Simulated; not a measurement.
# Band-structure calculation, with input and output: SiO$_{2}$ (part 1 of 2)

System: SiO$_{2}$ (I4/mmm, 24 atoms in the cell).
Method: DFT r2SCAN, scalar-relativistic, plane waves, PAW, no spin polarisation.

The structure derives from a Materials Project entry.

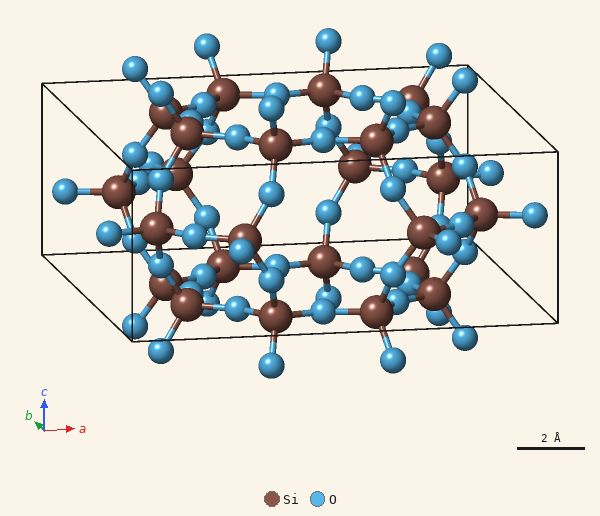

Fig. 1: The input geometry (ball-and-stick view of the cell 2 times as large as that of the calculation, set on its symmetry axes, seen slightly off an axis; bonded neighbours outside the cell are drawn too). An atom can appear more than once, as a periodic image. Near neighbours in the periodic cell (some may lie outside the picture): Si has 4 O at 1.61 Å; O has 2 Si at 1.61 Å.

### Key numbers

| quantity | value |
| --- | --- |
| outcome | converged |
| space group (tolerance 0.01 Å) | I4/mmm (139) |
| electrons treated | 128 |
| free energy | −14240.3407 eV |
| Fermi energy | 2.118 eV |
| gap on the k-point mesh | 6.26 eV |
| gap on the band path | 6.26 eV |
| pressure | 0.00 GPa |
| largest force (length of the vector) | 0.004 eV/Å |
| hardware | 4 threads of AMD EPYC (Zen 5), 32 GiB of memory available, shared host |
| wall time | 80 s (CPU time 5.3 min) |
| peak memory | 5 GiB |

### Notes

The program warns: the exchange-correlation potential is rough where the density is thin.

### Input file
```yaml
crystal:
  lattice:
    - [-6.5188702457, 6.5188702457, 2.6243013889]
    - [6.5188702457, -6.5188702457, 2.6243013889]
    - [6.5188702457, 6.5188702457, -2.6243013889]
  atoms:
    - { symbol: Si, position: [0.2102024273, 0.3812780744, 0.5914805017] }
    - { symbol: Si, position: [0.3812780744, 0.7897975727, 0.1710756471] }
    - { symbol: Si, position: [0.6187219256, 0.2102024273, 0.8289243529] }
    - { symbol: Si, position: [0.7897975727, 0.3812780744, 0.1710756471] }
    - { symbol: Si, position: [0.2102024273, 0.6187219256, 0.8289243529] }
    - { symbol: Si, position: [0.7897975727, 0.6187219256, 0.4085194983] }
    - { symbol: Si, position: [0.3812780744, 0.2102024273, 0.5914805017] }
    - { symbol: Si, position: [0.6187219256, 0.7897975727, 0.4085194983] }
    - { symbol: O, position: [0.8928395301, 0.1071604699, 0.5] }
    - { symbol: O, position: [0.1071604699, 0.6071604699, 0.2143209398] }
    - { symbol: O, position: [0.3928395301, 0.8928395301, 0.7856790602] }
    - { symbol: O, position: [0.6071604699, 0.3928395301, 0.5] }
    - { symbol: O, position: [0.1071604699, 0.8928395301, 0.5] }
    - { symbol: O, position: [0.8928395301, 0.3928395301, 0.7856790602] }
    - { symbol: O, position: [0.6071604699, 0.1071604699, 0.2143209398] }
    - { symbol: O, position: [0.3928395301, 0.6071604699, 0.5] }
    - { symbol: O, position: [0.2430344312, 0.5, 0.7430344312] }
    - { symbol: O, position: [0.5, 0.7569655688, 0.2569655688] }
    - { symbol: O, position: [0.5, 0.2430344312, 0.7430344312] }
    - { symbol: O, position: [0.7569655688, 0.5, 0.2569655688] }
    - { symbol: O, position: [0.3132750588, 0.3132750588, 0.6265501176] }
    - { symbol: O, position: [0.3132750588, 0.6867249412, 0.0] }
    - { symbol: O, position: [0.6867249412, 0.3132750588, 0.0] }
    - { symbol: O, position: [0.6867249412, 0.6867249412, 0.3734498824] }
basis:
  ecutwfc: 500
kpoints:
  mp_grid: { grid: [6, 6, 6] }
  band_path:
    path:
      - [[0.0, 0.0, 0.0], [0.0, 0.0, 0.5], [-0.5, 0.5, 0.5], [0.0, 0.0, 0.0], [0.29051564, 0.29051564, -0.29051564]]
      - [[-0.29051564, 0.70948436, 0.29051564], [-0.5, 0.5, 0.5]]
      - [[0.0, 0.0, 0.5], [0.25, 0.25, 0.25], [0.0, 0.5, 0.0], [0.0, 0.0, 0.0]]
    npoints: 10
hamiltonian:
  xc: r2scan
scf:
  occupations: { method: gaussian, width: 0.02 }
  n_extra_bands: 60
output:
  forces: true
  stress: true
  eigenvalues: true
  populations: true
  dos: { projected: true, de: 0.02, nscf_kmesh: { grid: [9, 9, 9] } }
  bader: false
  write_density: true
  write_potential: true
  elf: true
  volumetric_format: npy
```

Launch command:
```bash
dft run input.yaml --threads 4 --pin off --max-ram 10240MiB --backend cpu --events-out ev --progress --plain --runs-dir out
```

### Log
```
scf.n_extra_bands = 60 over 64 filled bands (N_el = 128.0): the run solves 124 bands
Engine: dft, x86_64-unknown-linux-gnu
Pseudopotentials: kind: paw
Pseudopotential: Si, paw, valence charge 4, recommended cutoff 500 eV (meta_gga), Si.paw
Pseudopotential: O, paw, valence charge 6, recommended cutoff 500 eV (meta_gga), O.paw
Functional definition: r2SCAN
  parameter k0 = 0.174
  parameter k1 = 0.065
  parameter a1 = 4.9479
  exchange = r2scan_x(k0 = k0, k1 = k1, a1 = a1)
  correlation = r2scan_c
Crystal: 24 atoms, lattice volume = 446.086 Å³
Basis set: ecut = 500 eV, 11437 PW (Γ), exchange–correlation on 288×288×288 points (64 copies of the dense FFT grid, shifted against one another)
Bands: 124, of which v1, the nominal top of the filled ones, is band 64 counted from 1 (63 counted from 0)
Symmetry: 16 space group operations
Space group: I4/mmm (ITA 139), of the structure as read, at distance tolerance 7.6e-5 Å
k-points: 30 of 216
Non-local potential: Si, projectors of the file, l = 0: 2, l = 1: 2, l = 2: 2
Non-local potential: O, projectors of the file, l = 0: 2, l = 1: 2, l = 2: 1
PAW form: soft (Blöchl's): semilocal exchange-correlation on the pseudo side does not see the compensation charge
PAW frozen core: Si, regenerated for the run's functional (the file was generated under x = pbe(κ = 0.804, μ = 0.2195149727645171), c = pbe(β = 0.06672455060314922))
PAW frozen core: O, regenerated for the run's functional (the file was generated under x = pbe(κ = 0.804, μ = 0.2195149727645171), c = pbe(β = 0.06672455060314922))
PAW one-centre angular grid: Si, 302 points (default); XC on 160 Gauss nodes
PAW one-centre angular grid: O, 302 points (default); XC on 160 Gauss nodes
Initial density: superposition of atomic densities (neutral atoms: chi_scale 0, normalization atom), corrected by the library's trained network
Initial wavefunctions: pseudopotential atomic-orbital guess
Functional: x = r2scan, c = r2scan; τ floored in thin density (d = 2e-4 eV/Å³)
SCF iter   1: F=—  HF=-14239.668816 eV  |F-HF|=—  |Δ(HF+E_count)|=         —  Δρ=5.88e-3  dr2=1.52e-1  dr2_τ=2.12e0  ethr=1.77e-3  ⟨swp⟩=6.8  Hψ=19270  notcnv=0  defer=917
preconditioner: auto → Resta (q_TF=auto, 2.216 Å⁻¹)  ε∞=2.0  [insulator: Δε(μ)=6.351 eV  Ē_g=20.391 eV  σ=0.020 eV  W_gap=1.00  n_scr=84 (ndim 8)  ℏωp=19.9 eV  f_vac=0.376  D(μ)=0.00/eV (n_scr^D=0)  ε∞_Penn≈2.0  vacuum switching on, ρ_ref=3.0e-2 e/Å³]
SCF iter   2: F=—  HF=-14240.339651 eV  |F-HF|=—  |Δ(HF+E_count)|=   6.71e-1  Δρ=3.78e-3  dr2=3.63e-2  dr2_τ=3.78e-3  ethr=1.19e-4  ⟨swp⟩=3.0  Hψ=6533  notcnv=0  defer=1636
SCF iter   3: F=—  HF=-14240.340359 eV  |F-HF|=—  |Δ(HF+E_count)|=   7.08e-4  Δρ=7.49e-4  dr2=1.93e-3  dr2_τ=5.01e-4  ethr=2.83e-5  ⟨swp⟩=3.0  Hψ=3831  notcnv=0  defer=1636
SCF iter   4: F=—  HF=-14240.340474 eV  |F-HF|=—  |Δ(HF+E_count)|=   1.15e-4  Δρ=2.53e-4  dr2=1.89e-4  dr2_τ=3.69e-5  ethr=1.51e-6  ⟨swp⟩=2.7  Hψ=4246  notcnv=0  defer=1636
SCF iter   5: F=—  HF=-14240.340427 eV  |F-HF|=—  |Δ(HF+E_count)|=   4.64e-5  Δρ=7.04e-5  dr2=8.42e-6  dr2_τ=1.96e-6  ethr=1.48e-7  ⟨swp⟩=2.0  Hψ=3844  notcnv=0  defer=1636
SCF iter   6: F=—  HF=-14240.340736 eV  |F-HF|=—  |Δ(HF+E_count)|=   3.09e-4  Δρ=2.09e-5  dr2=1.80e-6  dr2_τ=1.15e-7  ethr=6.58e-9  ⟨swp⟩=2.0  Hψ=5061  notcnv=0  defer=1636
SCF iter   7: F=-14240.340737 eV  HF=-14240.340737 eV  |F-HF|=1.67e-8  |Δ(HF+E_count)|=   3.10e-7  Δρ=3.58e-6  dr2=4.21e-8  dr2_τ=3.71e-9  ethr=7.81e-11  ⟨swp⟩=20.6  Hψ=39558  notcnv=0
SCF 1 converged in 7 iterations: F = -14240.340737 eV  dr2 = 4.21e-8
  greatest PAW one-centre occupation: 0.869 electrons in one spin orbital (limit 2), on the O atom at site 19 (counted from 0), in its partial waves of l = 0
NSCF: frozen V_eff on 83 k-points
NSCF: frozen V_eff on 75 k-points
WARN: The output density's exchange-correlation potential varies sharply where the density is thin. Do not read a vacuum level from v_tot or v_xc, or from such a field of the output density. On a cell that repeats whose density bears no net charge and no dipole along the vacuum's axis use v_es (v_loc + v_h of the components); under efield.dipole_correction with no amplitude use v_es + v_field, which holds any external_charges[].barrier, or the levels of the report's work_function block, which leave it out; under a non-zero efield.amplitude the vacuum is tilted and has no level; on a cell that repeats and bears such a dipole with no correction it is tilted too, and efield.dipole_correction with no amplitude gives each side of its ramp a level where efield: is served; in a cell that repeats whose density bears a net charge (total_charge, or a fill off its count) it is curved and has none; of a slab under crystal.periodic whose density bears no net charge use v_es, which has a level on each side, short of where the two are joined; of another it falls or rises all the way out and has none; of a slab beside external_charges read slab_vacuum_level instead, which it has where they leave it neutral. The grid or the basis barely resolves most such structure, and the values can differ between equally converged runs; as a rule a tighter scf.convergence.dr2_threshold does not remove it. Where the density itself ripples (under the LDA too) a higher basis.ecutwfc lessens it. The files hold the spikes' plane waves up to the density's cutoff. Files: v_tot_of_output_density and the like, and their columns of v_z.tsv (output.write_potential); v_xc_of_output_density and the like, and their columns of v_comp_z.tsv (output.write_potential_components). Measured: with its Gaussian average of σ = 0.25 Å subtracted twice, the exchange-correlation potential is over 0.1 eV at 3232 of the grid points where the equally averaged density (valence and model cores) is under 1e-3 e/Å³, and 2.97 eV at the most among them, at an averaged density of 1.1e-4 e/Å³. The input density's (outcome.potential() and, of a run that writes arrays, v_tot and v_xc) is over 0.1 eV, so measured, at 3208 points of its own thin density, 2.97 eV at the most. See output.write_potential in the manual, Limitations
SCF converged after 7 iterations
Free energy (F): -14240.340737 eV
Harris-Foulkes:  -14240.340737 eV  (|F-HF|=1.67e-8)
Internal energy: -14240.340737 eV  (E = F + TS)
E sigma→0 (E₀):  -14240.340737 eV
Fermi energy:    2.117688 eV
--- Per-component energies (eV) ---
  E_band       = -1063.430499
  E_kinetic    = 3242.469600
  E_local      = -12926.364538  (includes V_loc(G=0)·N_el)
  E_nonlocal   = 944.000710
  E_hartree    = 5149.134888
  E_xc         = -1599.548849
  E_vxc        = -2118.316717  (∫ρ·V_xc dr)
  E_paw        = -6736.208807  (= ΣΔE_a)
  E_vpaw       = -637.719651  (= ΣTr[D̂ρ^β])
  E_aug_tail   = 0.016470  (compensation charges beyond the density's cutoff)
  E_vtau       = 134.225955  (kinetic-family band-sum trace: ∫τ·v_τ [+ j·A + Jᵃ·Aᵃ] dr)
  E_ewald      = -2312.717693
  E_core_change = -1.122519  (= ΣΔE_core)
  E_smearing   = -0.000000  (= −TS)
  E_closure    = -0.000000  (closes the sum)
  Σ components = -14240.340737   (vs F -14240.340737, Δ=0.00e0)
--- Forces (eV/Å), atoms counted from 1 ---
  atom   1  Si    -0.00276552     0.00023448    -0.00000000
  atom   2  Si    -0.00023448    -0.00276552    -0.00000000
  atom   3  Si     0.00023448     0.00276552     0.00000000
  atom   4  Si    -0.00276552    -0.00023448    -0.00000000
  atom   5  Si     0.00276552     0.00023448     0.00000000
  atom   6  Si     0.00276552    -0.00023448     0.00000000
  atom   7  Si     0.00023448    -0.00276552    -0.00000000
  atom   8  Si    -0.00023448     0.00276552     0.00000000
  atom   9  O      0.00194042    -0.00194042     0.00000000
  atom  10  O      0.00194042     0.00194042     0.00000000
  atom  11  O     -0.00194042    -0.00194042    -0.00000000
  atom  12  O     -0.00194042     0.00194042     0.00000000
  atom  13  O     -0.00194042     0.00194042     0.00000000
  atom  14  O     -0.00194042    -0.00194042    -0.00000000
  atom  15  O      0.00194042     0.00194042     0.00000000
  atom  16  O      0.00194042    -0.00194042    -0.00000000
  atom  17  O     -0.00000000     0.00169943    -0.00000000
  atom  18  O     -0.00169943    -0.00000000     0.00000000
  atom  19  O      0.00169943    -0.00000000     0.00000000
  atom  20  O     -0.00000000    -0.00169943    -0.00000000
  atom  21  O      0.00290923     0.00290923     0.00000000
  atom  22  O     -0.00290923     0.00290923    -0.00000000
  atom  23  O      0.00290923    -0.00290923     0.00000000
  atom  24  O     -0.00290923    -0.00290923     0.00000000
  max |Σ_I F_I| component: 1.30e-18 eV/Å
--- Stress (GPa, compression-positive) ---
       -0.004527       0.000000      -0.000000
        0.000000      -0.004527       0.000000
        0.000000      -0.000000      -0.005443
  P = ⅓ Tr σ = -0.0048 GPa (-0.048 kbar)
--- Band table (eV; the first three rows and the last of 30) ---
```
